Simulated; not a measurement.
System: rocksalt MgS, space group Fm-3m (No. 225), 2 atoms in the primitive cell, in a cell relaxed beforehand; cubic a = 5.203 Å. Here all lengths are changed by ±0.5 %, and the atoms are carried along without relaxing. Method: r2SCAN, built-in PAW set, no spin polarisation, no spin-orbit coupling, 8×8×8 k mesh, 500 eV cutoff, fixed occupations.

Unstrained, the conduction levels that are followed lie 3.46 eV (X), 4.64 eV (Γ) and 5.21 eV (L) above the valence top at Γ.

How will the band edges respond?

Answer. For each 1 % of strain: −64 meV at X, −252 meV at Γ and −45 meV at L. Over dlnV = 3 % that gives deformation potentials of −2.1 eV at X, −8.4 eV at Γ and −1.5 eV at L, against the valence top.

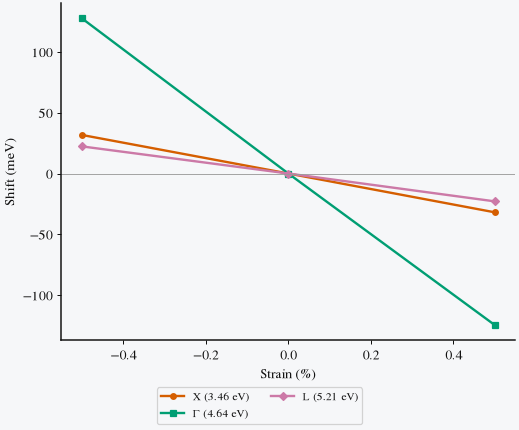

Shifts of the lowest conduction level at the points named, against the centre of the valence top at Γ (unstrained energies in the legend).

The PAW data sets were made with another functional. LDA, GGA and most meta-GGA functionals understate gaps.

Cost: 3 timed runs behind this (inputs of 2 atoms) took 2.8 to 3 s of wall time each, on one thread of Intel Xeon Platinum 8259CL (Skylake/Cascade Lake). The hosts were shared, and the program was a development build.
